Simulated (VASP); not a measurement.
## Energy of KBr along an even scaling of the cell

System: KBr (Fm-3m, 2 atoms in the cell).
Method: Kohn-Sham DFT of a periodic cell, PBE, VASP PAW PBE potentials, recommended, no spin polarisation (VASP 6.6.1).

The 7 runs differ only in the geometry, by an even scaling of the cell at fixed fractional positions. The structure derives from an entry of the Crystallography Open Database.

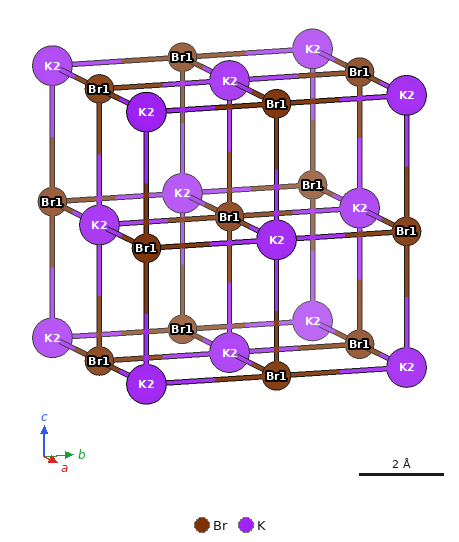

Figure 1. The structure of run 4 (ball-and-stick view of the cell 4 times as large as that of the calculation, set on its symmetry axes, seen slightly off an axis; atoms are numbered from 1 in the order of the input).

### INCAR of run 4
```
PREC = Accurate
ENCUT = 520
EDIFF = 1E-7
ISMEAR = -1
SIGMA = 0.05
LREAL = F
LASPH = T
NELM = 100
ALGO = Normal
ISIF = 2
LWAVE = F
LCHARG = F
GGA = PE
NBANDS = 15
```

### KPOINTS of run 4
```
regular mesh
0
Gamma
  7 7 7
```

### POSCAR of run 4
```
KBr
1.0
    0.0000000000      3.3000000000      3.3000000000
    3.3000000000      0.0000000000      3.3000000000
    3.3000000000      3.3000000000      0.0000000000
Br K
1 1
Direct
    0.5000000000      0.5000000000      0.5000000000
    0.0000000000      0.0000000000      0.0000000000
```

Command:
```bash
cat potpaw_PBE.64/Br/POTCAR potpaw_PBE.64/K_sv/POTCAR > POTCAR
mpirun -np 1 vasp_std > vasp.out
```

Run 6 has the same physical settings and fractional positions; its lattice vectors (Å) are:
```
   0.000000    3.343426    3.343426
   3.343426    0.000000    3.343426
   3.343426    3.343426    0.000000
```

### Results, with one run withheld

| run | volume per atom (Å³) | free energy per atom, from the lowest run given (meV) | pressure (GPa) | gap on the mesh (eV) |
| --- | --- | --- | --- | --- |
| 1 | 33.781 | 22.28 | 1.97 | 4.61 |
| 2 | 34.500 | 14.40 | 1.52 | 4.55 |
| 3 | 35.218 | 8.44 | 1.11 | 4.49 |
| 4 | 35.937 | 4.19 | 0.75 | 4.43 |
| 5 | 36.656 | 1.47 | 0.43 | 4.38 |
| 6 | 37.374 | ? | ? | ? |
| 7 | 38.093 | 0.00 | −0.11 | 4.28 |

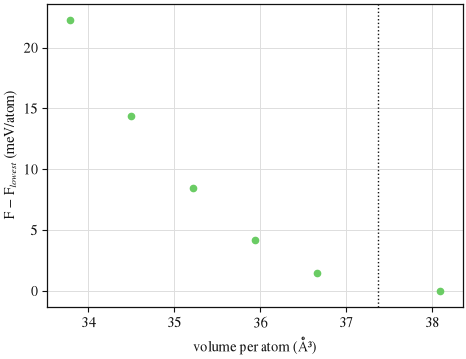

Figure 2. Free energy per atom of the runs given; the dotted line marks run 6.

What should run 6 give?

A cubic polynomial in V^(−2/3) (the Birch–Murnaghan form), fitted to the 6 runs given, misses them by under 0.01 meV per atom. With x = V^(−2/3) − 0.09232 Å⁻², it reads F = 5.6948 + 3289.3 x + 4.7497e+05 x² + 2.0832e+06 x³ (meV per atom). At run 6 it gives 0.12 meV per atom, and the run itself gives 0.12. The slope of the fit gives a pressure −dF/dV of 0.16 GPa there, and the run prints 0.15 GPa. The fit has its minimum at 37.806 Å³ per atom, where V d²F/dV² gives 13.4 GPa: the bulk modulus at this level, since symmetry fixes the shape and the positions. The gap on the mesh goes, without turning, from 4.61 eV in run 1 to 4.28 eV in run 7; run 6 has 4.33 eV. These are gaps of this functional on this mesh, which can miss the band edges; they aren't the measured gap.

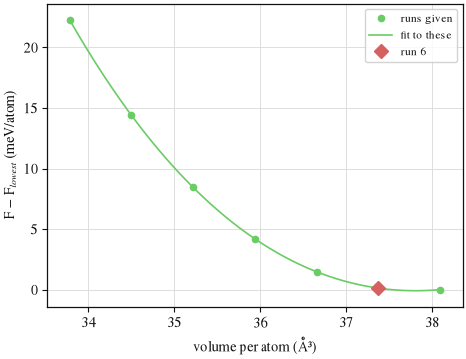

Figure 3. The fit and the withheld run.

### OSZICAR and lines of OUTCAR (run 6)
```
N       E                     dE             d eps       ncg     rms          rms(c)
DAV:   1     0.961458811663E+02    0.96146E+02   -0.67601E+03   600   0.928E+02
DAV:   2    -0.217152507781E+00   -0.96363E+02   -0.90157E+02   775   0.226E+02
DAV:   3    -0.619932073714E+01   -0.59822E+01   -0.59551E+01   840   0.490E+01
DAV:   4    -0.640369149899E+01   -0.20437E+00   -0.20432E+00   924   0.813E+00
DAV:   5    -0.640533236989E+01   -0.16409E-02   -0.16409E-02   825   0.795E-01    0.291E+00
DAV:   6    -0.622495784107E+01    0.18037E+00   -0.22730E-01   768   0.224E+00    0.212E+00
DAV:   7    -0.621257212005E+01    0.12386E-01   -0.10962E-01   810   0.176E+00    0.991E-01
DAV:   8    -0.622210122616E+01   -0.95291E-02   -0.12393E-02   666   0.801E-01    0.119E-01
DAV:   9    -0.622289076801E+01   -0.78954E-03   -0.88864E-04   831   0.181E-01    0.793E-02
DAV:  10    -0.622320172111E+01   -0.31095E-03   -0.32917E-04   628   0.104E-01    0.142E-02
DAV:  11    -0.622321686936E+01   -0.15148E-04   -0.29729E-05   818   0.295E-02    0.538E-03
DAV:  12    -0.622321923255E+01   -0.23632E-05   -0.44470E-06   642   0.138E-02    0.239E-03
DAV:  13    -0.622321932206E+01   -0.89504E-07   -0.22833E-07   831   0.259E-03
   1 F= -.62232193E+01 E0= -.62232193E+01  d E =-.296754E-10
[... from OUTCAR:]
  free energy    TOTEN  =        -6.22321932 eV
  energy without entropy =       -6.22321932  energy(sigma->0) =       -6.22321932
 E-fermi :  -0.7866     XC(G=0):  -7.2153     alpha+bet : -6.1685
  free  energy   TOTEN  =        -6.2232193221 eV
  energy  without entropy=       -6.2232193220  energy(sigma->0) =       -6.22321932
```

Wall times with 2 atoms in the input: PBE single point, 10 s; PBE equation of state (5 runs), 14 to 16 s each. They ran on one MPI rank of AMD EPYC 9R45 (Zen 5). Each time covers all that its run computed. The hosts were shared with other jobs, which can slow a run.
